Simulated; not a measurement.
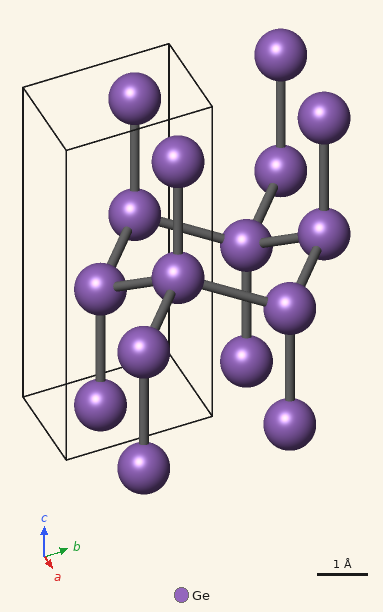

This is a symmetric starting cell of Ge. Style: ball-and-stick. Shown: the cell of the calculation, repeated 2 × 2 × 1 with one cell outlined, slightly off an axis.

All numbers below come from DFT r2SCAN, scalar-relativistic, plane waves, PAW. Set-up: plane-wave cutoff 500 eV; k-point mesh 12 × 12 × 6; occupations gaussian; smearing width 0.1 eV; no spin polarisation.

Change: The cell is strained by −5.8 % along c and +3.2 % across it (volume +0.2 %) and atoms are displaced by 0.24 Å relative to the cell: Ge1 0.24 Å along −c. No relaxation follows. The starting cell wasn't computed here and needn't be at equilibrium, so the pressure needn't be due to the change alone.

Input
```yaml
crystal:
  lattice:
    - [4.1244692178, 0.0, 0.0]
    - [-2.0622346089, 3.5718951198, 0.0]
    - [0.0, 0.0, 6.2148981906]
  atoms:
    - { symbol: Ge, position: [0.66666667, 0.33333333, 0.0250188917] }
    - { symbol: Ge, position: [0.33333333, 0.66666667, 0.5250188917] }
    - { symbol: Ge, position: [0.66666667, 0.33333333, 0.4749811083] }
    - { symbol: Ge, position: [0.33333333, 0.66666667, 0.9749811083] }
basis:
  ecutwfc: 500
kpoints:
  mp_grid: { grid: [12, 12, 6] }
hamiltonian:
  xc: r2scan
scf:
  occupations: { method: gaussian, width: 0.1 }
output:
  forces: true
  stress: true
  eigenvalues: true
  write_density: true
  write_potential: true
  elf: true
  volumetric_format: npy
```

Command:
```bash
dft run input.yaml --threads 1 --pin off --max-ram 1331MiB --backend cpu --events-out ev --progress --plain --runs-dir out
```

Question: What does the calculation give for the changed structure?

Answer: Near-neighbour distances before and after: Ge–Ge 2.469 → 2.796 Å, Ge–Ge 2.453 → 2.401 Å. The space group stays P6_3/mmc (No. 194). The pressure is 0.9 GPa (not all of it need come from the change, since the unchanged cell can be under pressure at this level too). The principal stresses (compression positive) are −1.6 GPa along c and 2.1 GPa across it. The largest forces, 1.9 eV/Å, act on Ge1, Ge2, Ge3 and Ge4; on Ge1 it points along +c. The forces point straight back along the displacements (cosine −1.00).

The changed structure in the same view:

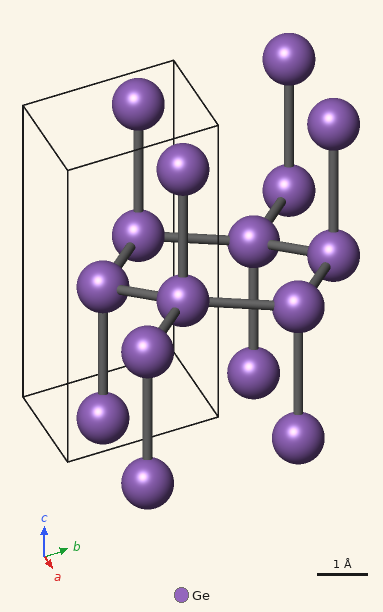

The r2SCAN single point behind this (4 atoms in its input) took 13 s on one thread (processor not recorded). The program was a development build.
